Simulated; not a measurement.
**CdFe$_{2}$O$_{4}$: single-point calculation (part 1 of 2)**

System: CdFe$_{2}$O$_{4}$ (14 atoms in the cell).
Method: DFT PBE+U, scalar-relativistic, plane waves, PAW, Ueff = 5.3 eV on Fe d, spin-polarised.

The structure derives from a Materials Project entry. Figures and captions count atoms from 1; the log counts them from 0 in places.

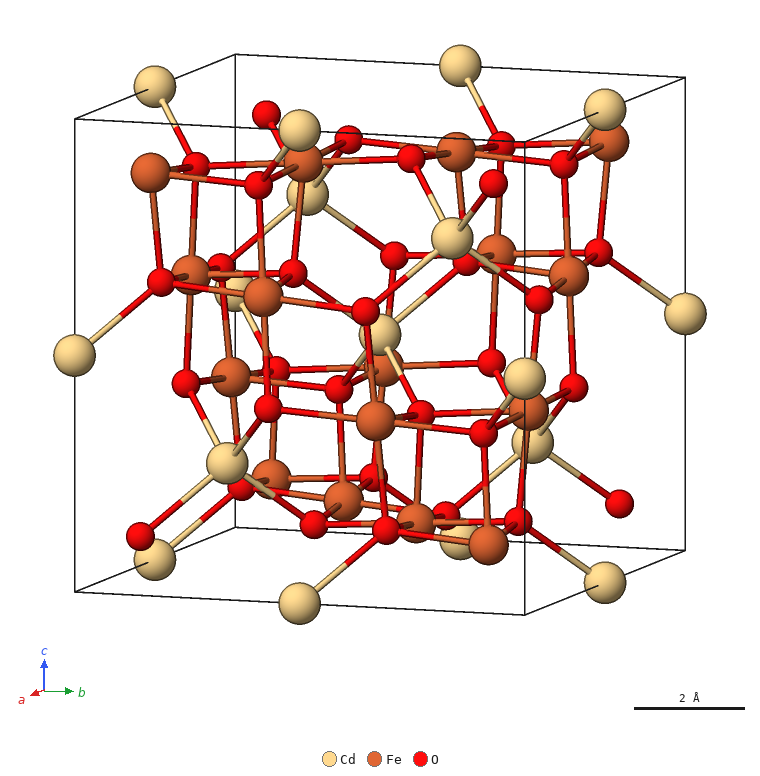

*The input geometry (ball-and-stick view of the cell 4 times as large as that of the calculation, set on its symmetry axes, seen slightly off an axis).*

Near neighbours in the crystal (not all of them lie inside the picture): Cd has 4 O at 2.15 Å; Fe has 6 O at 2.04 Å; O has 1 Cd at 2.15 Å and 3 Fe at 2.04 Å.

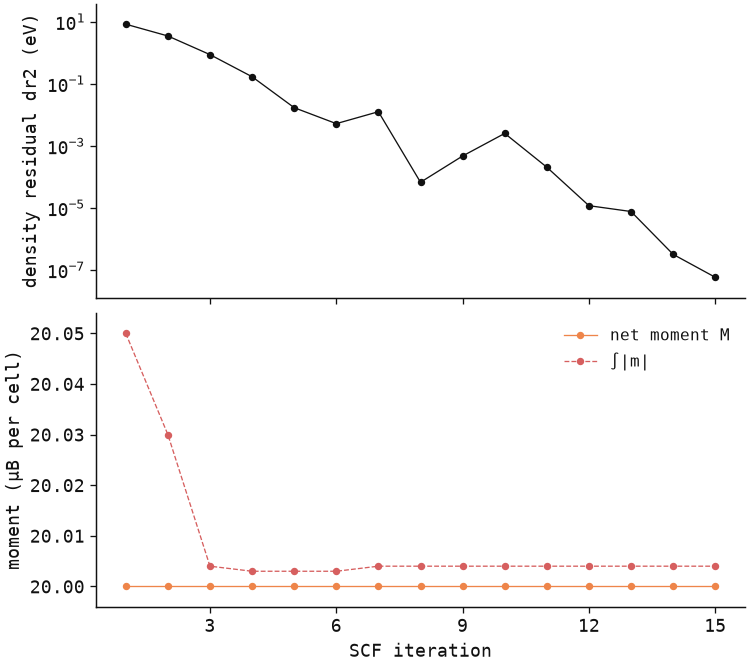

*Convergence of the self-consistent field: density residual dr2 and magnetic moment against the SCF iteration.*

The residual falls unevenly and jumps up by a factor of two or more 3 times on the way down. The net moment stays at 20.0 μB per cell.

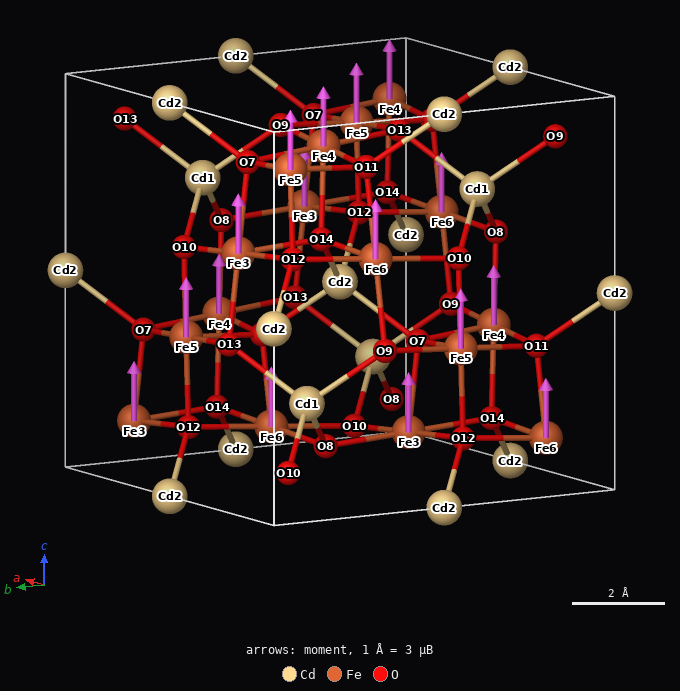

*Magnetic moments of the sites as pink arrows (ball-and-stick view of the cell 4 times as large as that of the calculation, set on its symmetry axes, seen at an oblique angle; atoms are numbered from 1 in the order of the input); small moments hardly show. The run is collinear, so the axis drawn is arbitrary.*

Site moments: all 4 Fe atoms (4.00 μB); all 8 O atoms (0.28 μB). They are counted near the atoms and needn't add up to the moment of the cell.

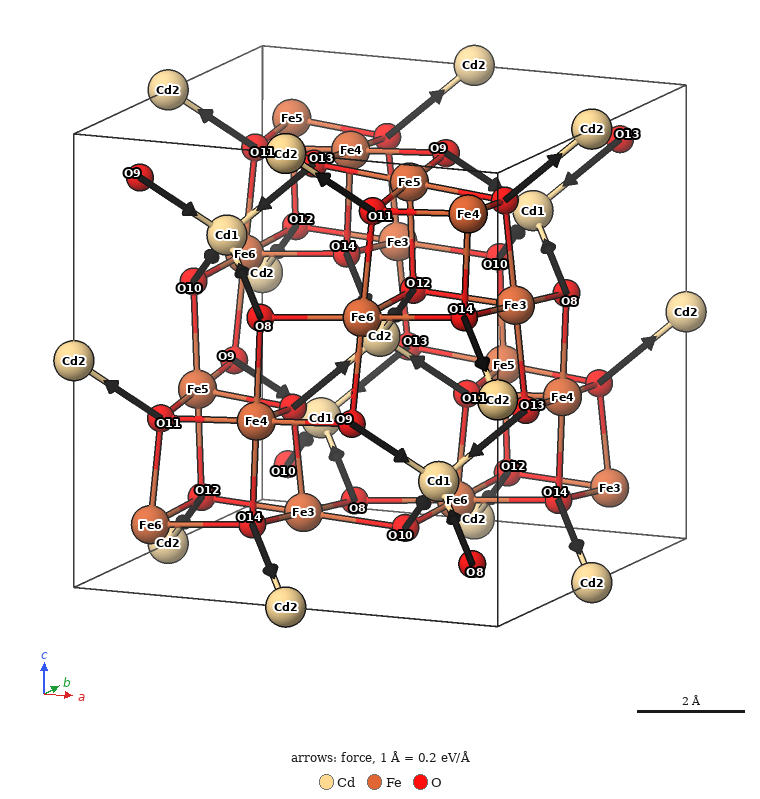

*Forces on the atoms as black arrows (ball-and-stick view of the cell 4 times as large as that of the calculation, set on its symmetry axes, seen slightly off an axis; atoms are numbered from 1 in the order of the input).*

The largest act on all 8 O atoms (0.29 eV/Å). The geometry is not a stationary point of this energy.

The input that produced these results follows, with the program's output.

### Input file
```yaml
crystal:
  lattice:
    - [0.0, 4.3679116212, 4.3679116212]
    - [4.3679116212, 0.0, 4.3679116212]
    - [4.3679116212, 4.3679116212, 0.0]
  atoms:
    - { symbol: Cd, position: [0.75, 0.75, 0.75] }
    - { symbol: Cd, position: [0.5, 0.5, 0.5] }
    - { symbol: Fe, position: [0.125, 0.125, 0.625], spin: 4.0 }
    - { symbol: Fe, position: [0.125, 0.625, 0.125], spin: 4.0 }
    - { symbol: Fe, position: [0.625, 0.125, 0.125], spin: 4.0 }
    - { symbol: Fe, position: [0.125, 0.125, 0.125], spin: 4.0 }
    - { symbol: O, position: [0.35782257, 0.35782257, 0.35782257], spin: 1.0 }
    - { symbol: O, position: [0.32346771, 0.89217743, 0.89217743], spin: 1.0 }
    - { symbol: O, position: [0.89217743, 0.89217743, 0.32346771], spin: 1.0 }
    - { symbol: O, position: [0.89217743, 0.32346771, 0.89217743], spin: 1.0 }
    - { symbol: O, position: [0.35782257, 0.35782257, 0.92653229], spin: 1.0 }
    - { symbol: O, position: [0.35782257, 0.92653229, 0.35782257], spin: 1.0 }
    - { symbol: O, position: [0.89217743, 0.89217743, 0.89217743], spin: 1.0 }
    - { symbol: O, position: [0.92653229, 0.35782257, 0.35782257], spin: 1.0 }
basis:
  ecutwfc: 420
kpoints:
  mp_grid: { grid: [4, 4, 4] }
hamiltonian:
  xc: pbe
  hubbard: { sites: [{ species: Fe, l: d, u_eff: 5.3 }] }
scf:
  occupations: { method: gaussian, width: 0.1 }
  lower_state_search: "off"
output:
  forces: true
  stress: true
  eigenvalues: true
  populations: true
magnetization:
  spin_polarized: true
```

Run as:
```bash
dft run input.yaml --threads 4 --pin off --max-ram 10240MiB --backend cpu --events-out ev --progress --plain --runs-dir out
```

### Log
```
Cd: projections on atomic orbitals take those of the free atom [Ar 3d10] 4s2 4p6 4d10 5s2, of charge +0.00 (hamiltonian.pseudopotentials.projection_atoms); the dataset's partial waves leave at most 1.3e-5 of an orbital's norm unspanned inside its sphere
Fe: projections on atomic orbitals take those of the free atom [Ne] 3s2 3p6 3d6 4s2, of charge +0.00 (hamiltonian.pseudopotentials.projection_atoms); the dataset's partial waves leave at most 1.1e-6 of an orbital's norm unspanned inside its sphere
O: projections on atomic orbitals take those of the free atom [He] 2s2 2p4, of charge +0.00 (hamiltonian.pseudopotentials.projection_atoms); the dataset's partial waves leave at most 1.9e-8 of an orbital's norm unspanned inside its sphere
Engine: dft, x86_64-unknown-linux-gnu
Pseudopotentials: kind: paw
Pseudopotential: Cd, paw, valence charge 20, recommended cutoff 420 eV (normal), Cd.paw
Pseudopotential: Fe, paw, valence charge 16, recommended cutoff 420 eV (normal), Fe.paw
Pseudopotential: O, paw, valence charge 6, recommended cutoff 420 eV (normal), O.paw
Functional definition: PBE
  parameter kappa = 0.804
  parameter beta = 0.06672455060314922
  exchange = pbe_x(kappa = kappa, mu = beta*pi^2/3)
  correlation = pbe_c(beta = beta)
Crystal: 14 atoms, lattice volume = 166.668 Å³
Basis set: ecut = 420 eV, 3287 PW (Γ), exchange–correlation on 90×90×90 points (8 copies of the dense FFT grid, shifted against one another)
Bands: 106, of which v1, the nominal top of the filled ones, is band 76 counted from 1 (75 counted from 0)
Symmetry: 48 space group operations
Space group: Fd-3m (ITA 227), of the structure as read, at distance tolerance 5.5e-5 Å
Magnetic group: BNS 227.128 (UNI 1630), of the structure as read, at distance tolerance 5.5e-5 Å
k-points: 8 of 64
Non-local potential: Cd, projectors of the file, l = 0: 3, l = 1: 2, l = 2: 2, l = 3: 1
Non-local potential: Fe, projectors of the file, l = 0: 3, l = 1: 2, l = 2: 3, l = 3: 1
Non-local potential: O, projectors of the file, l = 0: 2, l = 1: 2, l = 2: 1
PAW form: soft (Blöchl's): semilocal exchange-correlation on the pseudo side does not see the compensation charge
PAW one-centre angular grid: Cd, 590 points (default); XC on 64 Gauss nodes
PAW one-centre angular grid: Fe, 590 points (default); XC on 64 Gauss nodes
PAW one-centre angular grid: O, 110 points (default); XC on 64 Gauss nodes
Initial density: superposition of atomic densities (chi_scale 0.1, normalization cell, long waves kept (reshape's long-wave potential 0.13 eV rms))
Starting moments: Σ|m| = 24 μB on 12 of 14 sites
Initial wavefunctions: pseudopotential atomic-orbital guess
Functional: x = pbe(κ = 0.804, μ = 0.2195149727645171), c = pbe(β = 0.06672455060314922)
```

Timing: the PBE+U single point behind this (14 atoms in its input) took 16 s on 4 threads of Intel Xeon at 2.7 GHz, with a peak memory of 0.91 GiB. The host was shared with other jobs. The program was a development build.
